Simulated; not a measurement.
Structure data:

```cif
data_structure
_symmetry_space_group_name_H-M 'P 1'
_symmetry_Int_Tables_number 1
_cell_length_a 5.6835
_cell_length_b 5.6835
_cell_length_c 5.6835
_cell_angle_alpha 90.000
_cell_angle_beta 90.000
_cell_angle_gamma 90.000
_cell_volume 183.58
loop_
_atom_site_label
_atom_site_type_symbol
_atom_site_fract_x
_atom_site_fract_y
_atom_site_fract_z
_atom_site_occupancy
In1 In 0.00000 0.50000 0.00000 1
As1 As 0.00000 0.00000 0.00000 1
In2 In 0.00000 0.00000 0.50000 1
As2 As 0.00000 0.50000 0.50000 1
In3 In 0.50000 0.50000 0.50000 1
As3 As 0.50000 0.00000 0.50000 1
In4 In 0.50000 0.00000 0.00000 1
As4 As 0.50000 0.50000 0.00000 1
```

Question: Say what kind of structure these coordinates give.

Answer: Its composition is InAs. Space group: Fm-3m (No. 225). Lattice: face-centred cubic. Its structure type: rock salt (NaCl type). The cell comprises 4 formula units: 4 In, 4 As. Each In atom has six As in an octahedral arrangement at 2.84 Å around it. Each As atom has six In in an octahedral arrangement at 2.84 Å around it. The bonds build a three-dimensional framework.

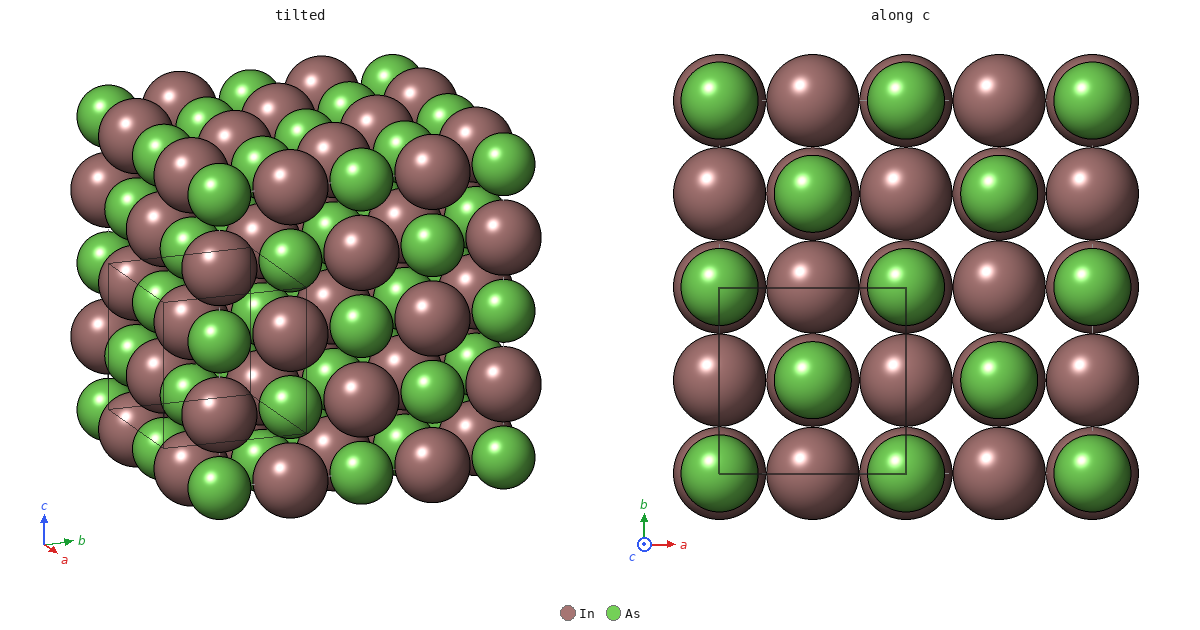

Crystal structure, space-filling style, seen slightly off an axis and along the c axis. The structure is repeated 2×2×2 times; solid lines mark one conventional unit cell.

The structure was taken from a structure as deposited in the Crystallography Open Database, with elements exchanged, so it need not be a known form of the compound. This is the structure after a relaxation with DFT r2SCAN, scalar-relativistic, plane waves, PAW.

Timing: the r2SCAN cell relaxation behind this (2 atoms in its input) needed 3.9 min of wall time on one thread (processor not recorded). The program was a development build.
